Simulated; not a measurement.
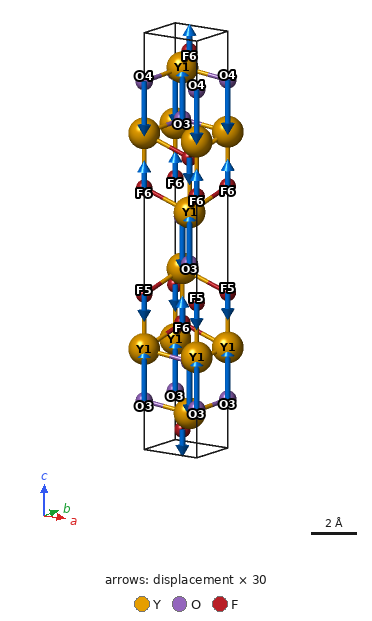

This is a relaxation of solid YOF (set up in R-3m). The starting structure is drawn; blue arrows show the displacements, 30 times their true length.

Style: ball-and-stick. Shown: the conventional cell (3 times the calculation's cell), slightly off an axis. Lengths and directions refer to the drawn axes.

Case: the database's cell, atoms relaxed.

Level of theory: DFT PBE, scalar-relativistic, plane waves, PAW.

Input
```yaml
crystal:
  lattice:
    - [1.8985003338, 1.0960996788, 6.29667]
    - [-1.8985003338, 1.0960996788, 6.29667]
    - [0.0, -2.1921993576, 6.29667]
  atoms:
    - { symbol: "Y", position: [0.2412, 0.2412, 0.2412] }
    - { symbol: "Y", position: [0.7588, 0.7588, 0.7588] }
    - { symbol: O, position: [0.117, 0.117, 0.117] }
    - { symbol: O, position: [0.883, 0.883, 0.883] }
    - { symbol: F, position: [0.372, 0.372, 0.372] }
    - { symbol: F, position: [0.628, 0.628, 0.628] }
basis:
  ecutwfc: 420
kpoints:
  mp_grid: { grid: [6, 6, 6] }
hamiltonian:
  xc: pbe
scf:
  occupations: { method: gaussian, width: 0.02 }
output:
  forces: true
  stress: true
  eigenvalues: true
relax:
  adjacent_minimum: "off"
  f_tol: 0.01
  max_steps: 40
```

Launched with:
```bash
dft run input.yaml --threads 1 --pin off --max-ram 2560MiB --backend cpu --events-out ev --progress --plain --runs-dir out
```

**Which element moves most?**

Oxygen: up to 0.083 Å, against 0.042 Å for fluorine.

**Describe the change and its energy.**

Over 6 geometry steps the energy falls by 17.2 meV per atom. Largest force component: 1 eV/Å at the start, 0.00022 eV/Å at the end. The largest moves, 0.083 Å, are those of O3 and O4. O3 goes along +c. By element the largest moves are O 0.083 Å, F 0.042 Å. Y stays in place. The lattice vectors keep their values. Among the contacts that change: Y1–O3 2.346 → 2.263 Å, Y1–F5 2.471 → 2.429 Å, Y1–O4 2.242 → 2.261 Å, Y1–F6 2.414 → 2.431 Å. Bond angles that change, for instance: Y1–O3–Y2 102.1° → 104.2°. The space group stays R-3m (No. 166). Cost: 29 s on 1 thread of Arm Neoverse V1 (shared host), peak memory 0.37 GiB.
